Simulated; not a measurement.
# ZrN (Fm-3m): band structure with r2SCAN

Aim: the band structure of ZrN with r2SCAN.

Everything below comes from runs of the program. Logs are shortened: lines on timing, memory, paths and dates and some standing lists are left out, and cuts for length are marked.

**1. The crystal as given**

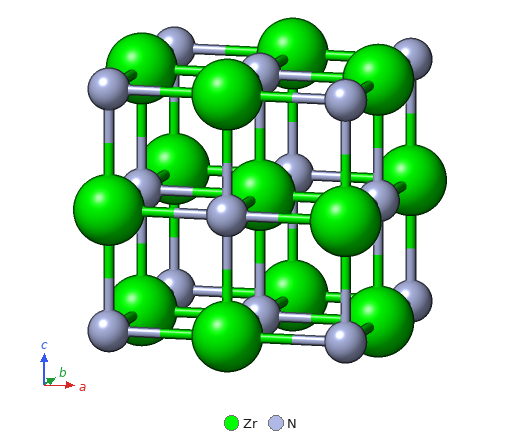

The structure, seen slightly off an axis (zirconium green, nitrogen light blue).

**2. Band structure, r2SCAN, spin-orbit coupling, no magnetisation**

input.yaml reads:

```yaml
crystal:
  lattice:
    - [0.0, 2.3, 2.3]
    - [2.3, 0.0, 2.3]
    - [2.3, 2.3, 0.0]
  atoms:
    - { symbol: Zr, position: [0.5, 0.5, 0.5] }
    - { symbol: "N", position: [0.0, 0.0, 0.0] }
hamiltonian:
  xc: r2scan
  pseudopotentials: { kind: paw_fr }
magnetization:
  noncollinear: true
  spin_orbit: true
kpoints:
  mp_grid: { grid: [7, 7, 7] }
  band_path:
    path:
      - [[0.0, 0.0, 0.0], [0.5, 0.0, 0.5], [0.5, 0.25, 0.75], [0.375, 0.375, 0.75], [0.0, 0.0, 0.0], [0.5, 0.5, 0.5], [0.625, 0.25, 0.625], [0.5, 0.25, 0.75], [0.5, 0.5, 0.5], [0.375, 0.375, 0.75]]
      - [[0.625, 0.25, 0.625], [0.5, 0.0, 0.5]]
    npoints: 14
scf:
  occupations: { method: fermi_dirac, width: 0.05 }
  n_extra_bands: 6
output:
  forces: true
  stress: true
  eigenvalues: true
  fatbands: true
```

Potentials or basis: built-in PAW.

Run with:

```bash
$ dft run input.yaml --threads 2 --pin off --max-ram 5632MiB --backend cpu --events-out ev --progress --plain --runs-dir out
```

Output:

```text
Warning: RAYON_NUM_THREADS=2 ignored (pool sized by the plan → 2); use --threads N
scf.n_extra_bands = 6 over 17 filled bands (N_el = 17.0): the run solves 23 bands
Engine: dft, aarch64-unknown-linux-gnu
Pseudopotentials: kind: paw_fr
Pseudopotential: Zr, paw_fr, valence charge 12, recommended cutoff 500 eV (meta_gga), Zr.paw#standard-fr
Pseudopotential: N, paw_fr, valence charge 5, recommended cutoff 500 eV (meta_gga), N.paw#standard-fr
Functional definition: r2SCAN
  parameter k0 = 0.174
  parameter k1 = 0.065
  parameter a1 = 4.9479
  exchange = r2scan_x(k0 = k0, k1 = k1, a1 = a1)
  correlation = r2scan_c
non-collinear run that drives no moment, with spin-orbit: no starting moment large enough to seed its density (crystal.atoms[].spin), no starting occupations that ask for one, no magnetisation constraint and no magnetic field, so the semilocal B_xc is pinned to zero
Crystal: 2 atoms, lattice volume = 24.334 Å³
Basis set: ecut = 500 eV, 609 PW (Γ), exchange–correlation on 96×96×96 points (64 copies of the dense FFT grid, shifted against one another)
Bands: 23, of which v1, the nominal top of the filled ones, is band 17 counted from 1 (16 counted from 0)
Symmetry: 48 space group operations + 48 with time reversal
Magnetic group: BNS 225.117 (UNI 1619), of the structure as read, at distance tolerance 2.9e-5 Å
k-points: 20 of 343
Projection manifold: j_resolved (fully-relativistic pseudo-atomic orbitals)
Non-local potential: Zr, projectors of the file, l = 0: 3, l = 1: 4, l = 2: 4, l = 3: 4
Non-local potential: N, projectors of the file, l = 0: 2, l = 1: 4, l = 2: 2
PAW form: soft (Blöchl's): semilocal exchange-correlation on the pseudo side does not see the compensation charge
PAW frozen core: Zr, regenerated for the run's functional (the file was generated under x = pbe(κ = 0.804, μ = 0.2195149727645171), c = pbe(β = 0.06672455060314922))
PAW frozen core: N, regenerated for the run's functional (the file was generated under x = pbe(κ = 0.804, μ = 0.2195149727645171), c = pbe(β = 0.06672455060314922))
PAW one-centre angular grid: Zr, 590 points (default); XC on 224 Gauss nodes
PAW one-centre angular grid: N, 302 points (default); XC on 160 Gauss nodes
Initial density: superposition of atomic densities (chi_scale 0.1, normalization cell, long waves kept (reshape's long-wave potential 0.00 eV rms))
Initial wavefunctions: pseudopotential atomic-orbital guess
Functional: x = r2scan, c = r2scan; τ floored in thin density (d = 2e-4 eV/Å³)
SCF iter   1: F=—  HF=-4578.549423 eV  |F-HF|=—  |Δ(HF+E_count)|=         —  Δρ=4.83e-2  dr2=7.21e-1  dr2_τ=4.66e-2  dr2_m=0.00e0 (ungated)  ethr=3.10e-3  |M|=0.00e0 ∫|m|=0.00e0 μB  |m|>n=0.0e0 m-floor=0.0e0 τ_xc=0.0e0  β_m=0.30  ⟨swp⟩=5.7  Hψ=2312  notcnv=0  defer=1
preconditioner: auto → none  [insulator: Δε(μ)=0.227 eV  Ē_g=10.736 eV  σ=0.050 eV  W_gap=0.72  n_scr=8 (ndim 8)  ℏωp=22.6 eV  f_vac=0.000  D(μ)=1.07/eV (n_scr^D=14)  ε∞_Penn≈5.4]
SCF iter   2: F=—  HF=-4578.597513 eV  |F-HF|=—  |Δ(HF+E_count)|=   4.81e-2  Δρ=2.99e-2  dr2=8.80e-2  dr2_τ=8.73e-3  dr2_m=0.00e0 (ungated)  ethr=3.10e-3  |M|=0.00e0 ∫|m|=0.00e0 μB  |m|>n=0.0e0 m-floor=0.0e0 τ_xc=0.0e0  β_m=0.34  ⟨swp⟩=2.0  Hψ=889  notcnv=0  defer=15
SCF iter   3: F=—  HF=-4578.638911 eV  |F-HF|=—  |Δ(HF+E_count)|=   4.14e-2  Δρ=1.84e-2  dr2=3.53e-2  dr2_τ=8.93e-4  dr2_m=0.00e0 (ungated)  ethr=5.18e-4  |M|=0.00e0 ∫|m|=0.00e0 μB  |m|>n=0.0e0 m-floor=0.0e0 τ_xc=0.0e0  β_m=0.56  ⟨swp⟩=1.9  Hψ=517  notcnv=0  defer=15
SCF iter   4: F=—  HF=-4578.663981 eV  |F-HF|=—  |Δ(HF+E_count)|=   2.51e-2  Δρ=1.04e-3  dr2=2.25e-4  dr2_τ=9.06e-6  dr2_m=0.00e0 (ungated)  ethr=2.08e-4  |M|=0.00e0 ∫|m|=0.00e0 μB  |m|>n=0.0e0 m-floor=0.0e0 τ_xc=0.0e0  β_m=0.56  ⟨swp⟩=2.1  Hψ=733  notcnv=0  defer=15
SCF iter   5: F=—  HF=-4578.664018 eV  |F-HF|=—  |Δ(HF+E_count)|=   3.67e-5  Δρ=3.54e-4  dr2=8.68e-6  dr2_τ=3.23e-7  dr2_m=0.00e0 (ungated)  ethr=1.32e-6  |M|=0.00e0 ∫|m|=0.00e0 μB  |m|>n=0.0e0 m-floor=0.0e0 τ_xc=0.0e0  β_m=0.77  ⟨swp⟩=2.5  Hψ=715  notcnv=0  defer=15
SCF iter   6: F=—  HF=-4578.664043 eV  |F-HF|=—  |Δ(HF+E_count)|=   2.48e-5  Δρ=4.34e-5  dr2=3.27e-7  dr2_τ=1.87e-8  dr2_m=0.00e0 (ungated)  ethr=5.10e-8  |M|=0.00e0 ∫|m|=0.00e0 μB  |m|>n=0.0e0 m-floor=0.0e0 τ_xc=0.0e0  β_m=0.85  ⟨swp⟩=2.0  Hψ=794  notcnv=0  defer=15
SCF iter   7: F=-4578.664043 eV  HF=-4578.664043 eV  |F-HF|=4.01e-8  |Δ(HF+E_count)|=   5.15e-7  Δρ=9.02e-6  dr2=1.55e-8  dr2_τ=1.71e-10  dr2_m=0.00e0 (ungated)  ethr=5.88e-10  |M|=0.00e0 ∫|m|=0.00e0 μB  |m|>n=0.0e0 m-floor=0.0e0 τ_xc=0.0e0  ⟨swp⟩=8.2  Hψ=2143  notcnv=0
SCF 1 converged in 7 iterations: F = -4578.664043 eV  dr2 = 1.55e-8
NSCF: frozen V_eff on 142 k-points
SCF converged after 7 iterations
Magnetization: |M| = 0.0000 μB,  M = (+0.0000, +0.0000, +0.0000) μB
Absolute magnetization: 0.0000 μB (∫|m|)
  site 0: m = (+0.0000, +0.0000, +0.0000) μB, |m| = 0.0000 μB  (R = 0.95 Å)
  site 1: m = (+0.0000, +0.0000, +0.0000) μB, |m| = 0.0000 μB  (R = 0.95 Å)
Free energy (F): -4578.664043 eV
Harris-Foulkes:  -4578.664043 eV  (|F-HF|=4.01e-8)
Internal energy: -4578.658092 eV  (E = F + TS)
E sigma→0 (E₀):  -4578.661068 eV
Entropy (-TS):   -0.005951 eV (-2.976 meV/atom)
Fermi energy:    17.898241 eV
--- Per-component energies (eV) ---
  E_band       = -41.169592
  E_kinetic    = 466.861836
  E_local      = -627.690159  (includes V_loc(G=0)·N_el)
  E_nonlocal   = 122.312977
  E_hartree    = 189.008201
  E_xc         = -217.673706
  E_vxc        = -298.567099  (∫ρ·V_xc dr)
  E_paw        = -3093.841649  (= ΣΔE_a)
  E_vpaw       = -99.301861  (= ΣTr[D̂ρ^β])
  E_aug_tail   = 0.000028  (compensation charges beyond the density's cutoff)
  E_vtau       = 17.200284  (kinetic-family band-sum trace: ∫τ·v_τ [+ j·A + Jᵃ·Aᵃ] dr)
  E_ewald      = -1417.441055
  E_core_change = -0.194563  (= ΣΔE_core)
  E_smearing   = -0.005951  (= −TS)
  E_closure    = 0.000000  (closes the sum)
  Σ components = -4578.664043   (vs F -4578.664043, Δ=0.00e0)
--- Forces (eV/Å), atoms counted from 1 ---
  atom   1  Zr    -0.00000000     0.00000000    -0.00000000
  atom   2  N      0.00000000    -0.00000000     0.00000000
  max |Σ_I F_I| component: 2.00e-24 eV/Å
--- Stress (GPa, compression-positive) ---
       -2.126197       0.000000       0.000000
        0.000000      -2.126197       0.000000
        0.000000      -0.000000      -2.126197
  P = ⅓ Tr σ = -2.1262 GPa (-21.262 kbar)
--- Band table (eV; the first three rows and the last of 20) ---
  k-point 0: bands = ["-33.7692", "-33.7692", "-11.9224", "-11.9224", "-10.1415", "-10.1415", "-10.1415", "-10.1415", "0.3026", "0.3026", "14.6448", "14.6448", "14.7093", "14.7093", "14.7093", "14.7093", "17.2975", "17.2975", "17.2975", "17.2975", "17.3751", "17.3751", "19.3529"]
  k-point 1: bands = ["-33.7430", "-33.7430", "-12.0068", "-12.0068", "-10.3141", "-10.3141", "-10.1589", "-10.1589", "0.6952", "0.6952", "13.3185", "13.3185", "13.7512", "13.7512", "13.7689", "13.7689", "17.7429", "17.7429", "17.8640", "17.8640", "17.9054", "17.9054", "20.6710"]
  k-point 2: bands = ["-33.6835", "-33.6835", "-12.2292", "-12.2292", "-10.6285", "-10.6285", "-10.1977", "-10.1977", "1.5857", "1.5857", "11.2486", "11.2486", "12.4680", "12.4680", "12.4684", "12.4684", "18.6655", "18.6655", "19.1783", "19.1783", "19.2064", "19.2064", "23.1529"]
  k-point 19: bands = ["-33.5862", "-33.5862", "-12.4216", "-12.4216", "-10.8494", "-10.8494", "-10.5918", "-10.5918", "1.4577", "1.4577", "11.6841", "11.6841", "12.5209", "12.5209", "12.6411", "12.6411", "18.1345", "18.1345", "19.5485", "19.5485", "21.9893", "21.9893", "22.6063"]
```

Run time: 15 s. Hardware: 2 threads of Arm Neoverse V1, shared host; peak memory 0.44 GiB.

What came out:

```yaml
Free_energy: -4578.6640 eV
Pressure: -2.1 GPa
Band_gap_on_the_k_mesh: none (metal or under the smearing width)
```

Levels at the corners of the path, in eV from the Fermi level:
```csv
point,band 16,band 17,band 18,band 19,band 20,band 21
Γ,-3.19,-0.60,-0.60,-0.60,-0.60,-0.52
X,-3.68,-3.68,-3.68,3.22,3.22,4.28
W,-5.22,0.82,0.82,0.86,0.86,4.31
K,-5.02,-0.92,-0.92,3.26,3.26,3.50
Γ,-3.19,-0.60,-0.60,-0.60,-0.60,-0.52
L,-6.26,2.86,2.86,2.91,2.91,2.98
U,-5.02,-0.92,-0.92,3.26,3.26,3.50
W,-5.22,0.82,0.82,0.86,0.86,4.31
L,-6.26,2.86,2.86,2.91,2.91,2.98
K,-5.02,-0.92,-0.92,3.26,3.26,3.50
U,-5.02,-0.92,-0.92,3.26,3.26,3.50
X,-3.68,-3.68,-3.68,3.22,3.22,4.28
```

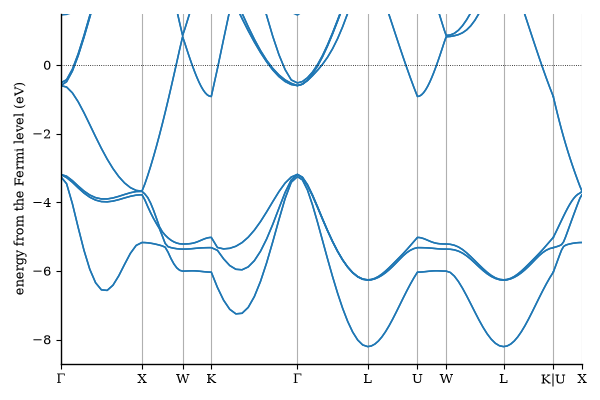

Bands along the path. Deeper bands lie below the picture.
